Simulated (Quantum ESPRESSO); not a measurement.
# Electronic-structure run of CsSnI3 (part 1 of 2)

CsSnI3 (5 atoms in the cell), computed with Kohn-Sham DFT of a periodic cell, r2SCAN, SG15 PBE 1.2, no spin polarisation (Quantum ESPRESSO 7.5).

The structure derives from an entry of the Crystallography Open Database.

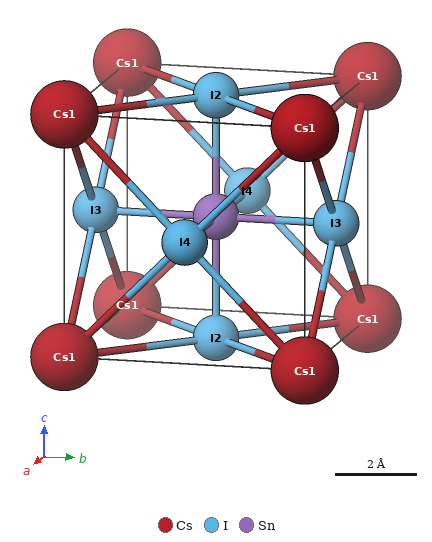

Figure 1. The structure as given in the input (ball-and-stick view of the cell of the calculation, seen slightly off an axis; atoms are numbered from 1 in the order of the input). Near neighbours in the crystal (not all of them lie inside the picture): Cs has 12 I at 4.39 Å; I has 4 Cs at 4.39 Å and 2 Sn at 3.10 Å; Sn has 6 I at 3.10 Å.

**Results in brief**

```json
{"quantity": "outcome", "value": "converged"}
{"quantity": "space group (tolerance 0.01 Å)", "value": "Pm-3m (221)"}
{"quantity": "electrons treated", "value": "74"}
{"quantity": "free energy", "value": "−10267.3595 eV"}
{"quantity": "Fermi energy of the self-consistent step", "value": "5.831 eV"}
{"quantity": "gap on the k-point mesh", "value": "3.41 eV"}
{"quantity": "gap on the band path", "value": "0.75 eV"}
{"quantity": "pressure", "value": "−0.61 GPa"}
{"quantity": "largest force (length of the vector)", "value": "under 0.001 eV/Å"}
{"quantity": "hardware", "value": "4 threads of Arm Neoverse V2, 24 GiB of memory available, shared host"}
{"quantity": "wall time", "value": "18 min (CPU time 72 min)"}
{"quantity": "peak memory", "value": "1.4 GiB"}
```

**Notes**

Further notes kept with the run: potentials made for another functional. Notes on the run: SCF correction compared to forces is large. Points of doubt noted for this run: potentials made for another functional.

**The input**
```
&CONTROL
  calculation = 'scf'
  prefix = 'pwscf'
  outdir = './tmp'
  pseudo_dir = './pseudo'
  tprnfor = .true.
  tstress = .true.
  disk_io = 'low'
/
&SYSTEM
  ibrav = 0
  nat = 5
  ntyp = 3
  ecutwfc = 75
  nbnd = 49
  input_dft = 'r2scan'
  occupations = 'smearing'
  smearing = 'fd'
  degauss = 0.00367493
  nosym = .true.
/
&ELECTRONS
  conv_thr = 1d-08
  electron_maxstep = 120
  mixing_beta = 0.5
/
ATOMIC_SPECIES
Cs   132.9055 Cs_ONCV_PBE-1.2.upf
I    126.9045 I_ONCV_PBE-1.2.upf
Sn   118.7100 Sn_ONCV_PBE-1.2.upf
CELL_PARAMETERS angstrom
   6.2057000000    0.0000000000    0.0000000000
   0.0000000000    6.2057000000    0.0000000000
   0.0000000000    0.0000000000    6.2057000000
ATOMIC_POSITIONS crystal
Cs     0.0000000000    0.0000000000    0.0000000000
I      0.5000000000    0.5000000000    0.0000000000
I      0.5000000000    0.0000000000    0.5000000000
I      0.0000000000    0.5000000000    0.5000000000
Sn     0.5000000000    0.5000000000    0.5000000000
K_POINTS automatic
3 3 3 0 0 0
```

**File bands.in**
```
&CONTROL
  calculation = 'bands'
  prefix = 'pwscf'
  outdir = './tmp'
  pseudo_dir = './pseudo'
  disk_io = 'low'
  verbosity = 'high'
/
&SYSTEM
  ibrav = 0
  nat = 5
  ntyp = 3
  ecutwfc = 75
  nbnd = 49
  input_dft = 'r2scan'
  occupations = 'smearing'
  smearing = 'fd'
  degauss = 0.00367493
  nosym = .true.
/
&ELECTRONS
  conv_thr = 1d-08
  electron_maxstep = 120
  mixing_beta = 0.5
  diago_full_acc = .true.
  startingwfc = 'random'
/
ATOMIC_SPECIES
Cs   132.9055 Cs_ONCV_PBE-1.2.upf
I    126.9045 I_ONCV_PBE-1.2.upf
Sn   118.7100 Sn_ONCV_PBE-1.2.upf
CELL_PARAMETERS angstrom
   6.2057000000    0.0000000000    0.0000000000
   0.0000000000    6.2057000000    0.0000000000
   0.0000000000    0.0000000000    6.2057000000
ATOMIC_POSITIONS crystal
Cs     0.0000000000    0.0000000000    0.0000000000
I      0.5000000000    0.5000000000    0.0000000000
I      0.5000000000    0.0000000000    0.5000000000
I      0.0000000000    0.5000000000    0.5000000000
Sn     0.5000000000    0.5000000000    0.5000000000
K_POINTS crystal
60
 0.0000000000  0.0000000000  0.0000000000 1
 0.0000000000  0.0714285714  0.0000000000 1
 0.0000000000  0.1428571429  0.0000000000 1
 0.0000000000  0.2142857143  0.0000000000 1
 0.0000000000  0.2857142857  0.0000000000 1
 0.0000000000  0.3571428571  0.0000000000 1
 0.0000000000  0.4285714286  0.0000000000 1
 0.0000000000  0.5000000000  0.0000000000 1
 0.0714285714  0.5000000000  0.0000000000 1
 0.1428571429  0.5000000000  0.0000000000 1
 0.2142857143  0.5000000000  0.0000000000 1
 0.2857142857  0.5000000000  0.0000000000 1
 0.3571428571  0.5000000000  0.0000000000 1
 0.4285714286  0.5000000000  0.0000000000 1
 0.5000000000  0.5000000000  0.0000000000 1
 0.4545454545  0.4545454545  0.0000000000 1
 0.4090909091  0.4090909091  0.0000000000 1
 0.3636363636  0.3636363636  0.0000000000 1
 0.3181818182  0.3181818182  0.0000000000 1
 0.2727272727  0.2727272727  0.0000000000 1
 0.2272727273  0.2272727273  0.0000000000 1
 0.1818181818  0.1818181818  0.0000000000 1
 0.1363636364  0.1363636364  0.0000000000 1
 0.0909090909  0.0909090909  0.0000000000 1
 0.0454545455  0.0454545455  0.0000000000 1
 0.0000000000  0.0000000000  0.0000000000 1
 0.0357142857  0.0357142857  0.0357142857 1
 0.0714285714  0.0714285714  0.0714285714 1
 0.1071428571  0.1071428571  0.1071428571 1
 0.1428571429  0.1428571429  0.1428571429 1
 0.1785714286  0.1785714286  0.1785714286 1
 0.2142857143  0.2142857143  0.2142857143 1
 0.2500000000  0.2500000000  0.2500000000 1
 0.2857142857  0.2857142857  0.2857142857 1
 0.3214285714  0.3214285714  0.3214285714 1
 0.3571428571  0.3571428571  0.3571428571 1
 0.3928571429  0.3928571429  0.3928571429 1
 0.4285714286  0.4285714286  0.4285714286 1
 0.4642857143  0.4642857143  0.4642857143 1
 0.5000000000  0.5000000000  0.5000000000 1
 0.4545454545  0.5000000000  0.4545454545 1
 0.4090909091  0.5000000000  0.4090909091 1
 0.3636363636  0.5000000000  0.3636363636 1
 0.3181818182  0.5000000000  0.3181818182 1
 0.2727272727  0.5000000000  0.2727272727 1
 0.2272727273  0.5000000000  0.2272727273 1
 0.1818181818  0.5000000000  0.1818181818 1
 0.1363636364  0.5000000000  0.1363636364 1
 0.0909090909  0.5000000000  0.0909090909 1
 0.0454545455  0.5000000000  0.0454545455 1
 0.0000000000  0.5000000000  0.0000000000 1
 0.5000000000  0.5000000000  0.0000000000 1
 0.5000000000  0.5000000000  0.0625000000 1
 0.5000000000  0.5000000000  0.1250000000 1
 0.5000000000  0.5000000000  0.1875000000 1
 0.5000000000  0.5000000000  0.2500000000 1
 0.5000000000  0.5000000000  0.3125000000 1
 0.5000000000  0.5000000000  0.3750000000 1
 0.5000000000  0.5000000000  0.4375000000 1
 0.5000000000  0.5000000000  0.5000000000 1
```

Run as:
```bash
OMP_NUM_THREADS=1 mpirun -n 4 pw.x -nk 2 -in pw.in > pw.out
OMP_NUM_THREADS=1 mpirun -n 4 pw.x -nk 4 -in bands.in > bands.out
```

**Log**
```
This program is part of the open-source Quantum ESPRESSO suite
     for quantum simulation of materials; please cite
         "P. Giannozzi et al., J. Phys.:Condens. Matter 21 395502 (2009);
         "P. Giannozzi et al., J. Phys.:Condens. Matter 29 465901 (2017);
         "P. Giannozzi et al., J. Chem. Phys. 152 154105 (2020);
          URL
     in publications or presentations arising from this work. More details at

     IMPORTANT: XC functional enforced from input :
     Exchange-correlation= R2SCAN
                           (   0   0   0   0   0 497 498)
     Any further DFT definition will be discarded
     Please, verify this is what you really want

     K-points division:     npool     =       2
     Subspace diagonalization in iterative solution of the eigenvalue problem:
     a serial algorithm will be used

     --------------------
     sticks:   dense  smooth     PW     G-vecs:    dense   smooth      PW
     Min        1648    1648    438                70752    70752    9798
     Max        1649    1649    439                70753    70753    9799
     Sum        3297    3297    877               141505   141505   19597

     Using Slab Decomposition

     bravais-lattice index     =            0
     lattice parameter (alat)  =      11.7271  a.u.
     unit-cell volume          =    1612.7570 (a.u.)^3
     number of atoms/cell      =            5
     number of atomic types    =            3
     number of electrons       =        74.00
     number of Kohn-Sham states=           49
     kinetic-energy cutoff     =      75.0000  Ry
     charge density cutoff     =     300.0000  Ry
     scf convergence threshold =      1.0E-08
     mixing beta               =       0.5000
     number of iterations used =            8  plain     mixing
     Exchange-correlation= R2SCAN
                           (   0   0   0   0   0 497 498)

     celldm(1)=  11.727073  celldm(2)=   0.000000  celldm(3)=   0.000000
     celldm(4)=   0.000000  celldm(5)=   0.000000  celldm(6)=   0.000000

     crystal axes: (cart. coord. in units of alat)
               a(1) = (   1.000000   0.000000   0.000000 )
               a(2) = (   0.000000   1.000000   0.000000 )
               a(3) = (   0.000000   0.000000   1.000000 )

     reciprocal axes: (cart. coord. in units 2 pi/alat)
               b(1) = (  1.000000  0.000000  0.000000 )
               b(2) = (  0.000000  1.000000  0.000000 )
               b(3) = (  0.000000  0.000000  1.000000 )

     PseudoPot. # 1 for Cs read from file:
     Cs_ONCV_PBE-1.2.upf
     Pseudo is Norm-conserving, Zval =  9.0
     Generated using ONCVPSP code by D. R. Hamann
     Using radial grid of  602 points,  6 beta functions with:
                l(1) =   0
                l(2) =   0
                l(3) =   1
                l(4) =   1
                l(5) =   2
                l(6) =   2

     PseudoPot. # 2 for I  read from file:
     I_ONCV_PBE-1.2.upf
     Pseudo is Norm-conserving, Zval = 17.0
     Generated using ONCVPSP code by D. R. Hamann
     Using radial grid of  602 points,  6 beta functions with:
                l(1) =   0
                l(2) =   0
                l(3) =   1
                l(4) =   1
                l(5) =   2
                l(6) =   2

     PseudoPot. # 3 for Sn read from file:
     Sn_ONCV_PBE-1.2.upf
     Pseudo is Norm-conserving, Zval = 14.0
     Generated using ONCVPSP code by D. R. Hamann
     Using radial grid of  602 points,  6 beta functions with:
                l(1) =   0
                l(2) =   0
                l(3) =   1
                l(4) =   1
                l(5) =   2
                l(6) =   2

     atomic species   valence    mass     pseudopotential
     Cs                9.00   132.90550     Cs( 1.00)
     I                17.00   126.90450     I ( 1.00)
     Sn               14.00   118.71000     Sn( 1.00)

     No symmetry found

   Cartesian axes

     site n.     atom                  positions (alat units)
         1        Cs     tau(   1) = (   0.0000000   0.0000000   0.0000000  )
         2        I      tau(   2) = (   0.5000000   0.5000000   0.0000000  )
         3        I      tau(   3) = (   0.5000000   0.0000000   0.5000000  )
         4        I      tau(   4) = (   0.0000000   0.5000000   0.5000000  )
         5        Sn     tau(   5) = (   0.5000000   0.5000000   0.5000000  )

     number of k points=    14  Fermi-Dirac smearing, width (Ry)=  0.0037
                       cart. coord. in units 2pi/alat
        k(    1) = (   0.0000000   0.0000000   0.0000000), wk =   0.0740741
        k(    2) = (   0.0000000   0.0000000   0.3333333), wk =   0.1481481
        k(    3) = (   0.0000000   0.3333333   0.0000000), wk =   0.1481481
        k(    4) = (   0.0000000   0.3333333   0.3333333), wk =   0.1481481
        k(    5) = (   0.0000000   0.3333333  -0.3333333), wk =   0.1481481
        k(    6) = (   0.3333333   0.0000000   0.0000000), wk =   0.1481481
        k(    7) = (   0.3333333   0.0000000   0.3333333), wk =   0.1481481
        k(    8) = (   0.3333333   0.0000000  -0.3333333), wk =   0.1481481
        k(    9) = (   0.3333333   0.3333333   0.0000000), wk =   0.1481481
        k(   10) = (   0.3333333   0.3333333   0.3333333), wk =   0.1481481
        k(   11) = (   0.3333333   0.3333333  -0.3333333), wk =   0.1481481
        k(   12) = (   0.3333333  -0.3333333   0.0000000), wk =   0.1481481
        k(   13) = (   0.3333333  -0.3333333   0.3333333), wk =   0.1481481
        k(   14) = (   0.3333333  -0.3333333  -0.3333333), wk =   0.1481481

     Dense  grid:   141505 G-vectors     FFT dimensions: (  72,  72,  72)

     WARNING: libxc functional with ID  497 depends
      on external parameters: check the user_guide of
      QE if you need to modify them or to check their
      default values.

     WARNING: libxc functional with ID  498 depends
      on external parameters: check the user_guide of
      QE if you need to modify them or to check their
      default values.

     Initial potential from superposition of free atoms

     starting charge      73.4496, renormalised to      74.0000
     Starting wfcs are random

     Self-consistent Calculation

     iteration #  1     ecut=    75.00 Ry     beta= 0.50
     Davidson diagonalization with overlap
     ethr =  1.00E-02,  avg # of iterations =  9.6

     total energy              =    -754.29704748 Ry
     estimated scf accuracy    <     116.55562589 Ry

     iteration #  2     ecut=    75.00 Ry     beta= 0.50
     Davidson diagonalization with overlap
     ethr =  1.00E-02,  avg # of iterations =  1.0

     total energy              =    -754.61999369 Ry
     estimated scf accuracy    <      32.24724687 Ry

     iteration #  3     ecut=    75.00 Ry     beta= 0.50
     Davidson diagonalization with overlap
     ethr =  1.00E-02,  avg # of iterations =  1.0

     total energy              =    -754.63553919 Ry
     estimated scf accuracy    <       0.05972237 Ry

     iteration #  4     ecut=    75.00 Ry     beta= 0.50
     Davidson diagonalization with overlap
     ethr =  8.07E-05,  avg # of iterations =  7.1

     total energy              =    -754.63681420 Ry
     estimated scf accuracy    <       0.00308838 Ry

     iteration #  5     ecut=    75.00 Ry     beta= 0.50
     Davidson diagonalization with overlap
     ethr =  4.17E-06,  avg # of iterations =  6.5
```
